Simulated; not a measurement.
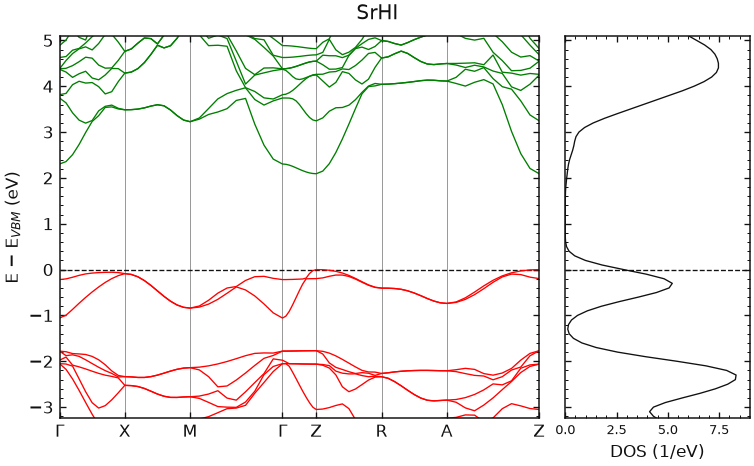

Band structure and density of states. Energies are counted from the top of the valence band. The path runs straight from each named point to the next. The DOS curve is built from the levels of the k mesh with Gaussians 0.55 eV wide, which also blur the band edges; ripples of that width can come from the mesh.

What lattice type does the k path imply?

Answer. A primitive tetragonal lattice: the path Γ–X–M–Γ–Z–R–A–Z runs through the special points of its Brillouin zone.

Calculation on SrHI, space group P4/nmm, 6 atoms in the cell; a = 4.371 Å, c = 8.450 Å (tetragonal axes).

Method: PBEsol, all-electron LAPW, no spin polarisation, no spin-orbit coupling, 6×6×3 k mesh, Fermi-Dirac smearing of 0.05 eV.

Read off the fundamental gap and say whether it is direct.

Answer. The bands leave a gap. The gap along this path is 2.09 eV and direct: both edges lie at Z. At X the top valence band lies only 0.09 eV lower.

How much do the top valence band and the lowest conduction band disperse along the path?

Answer. The top valence band spans 0.8 eV and the lowest conduction band 2.1 eV.

How many bands meet at the valence-band top?

Answer. The top valence level at Z is a single band, not degenerate (spin aside). The next level lies only 0.20 eV lower.

What are the direct gaps at A, X and R?

Answer. The direct gaps are 4.85 eV at A, 3.57 eV at X and 4.45 eV at R.

Forces of over 1 eV/Å show positions far from the minimum, so gaps and moduli don't describe the material at rest. Spin-orbit coupling is left out, which matters for I. LDA, GGA and most meta-GGA functionals understate gaps.

The PBEsol band structure behind this (6 atoms in its input) took 7.3 s (wall time) on 4 threads of Intel Xeon 6975P-C (Granite Rapids), with a peak memory of 0.51 GiB. Command: `dft run input.yaml --threads 4 --pin off --max-ram 12288MiB --backend cpu --events-out ev --progress --plain --runs-dir out`. The host was shared, and the program was a development build.
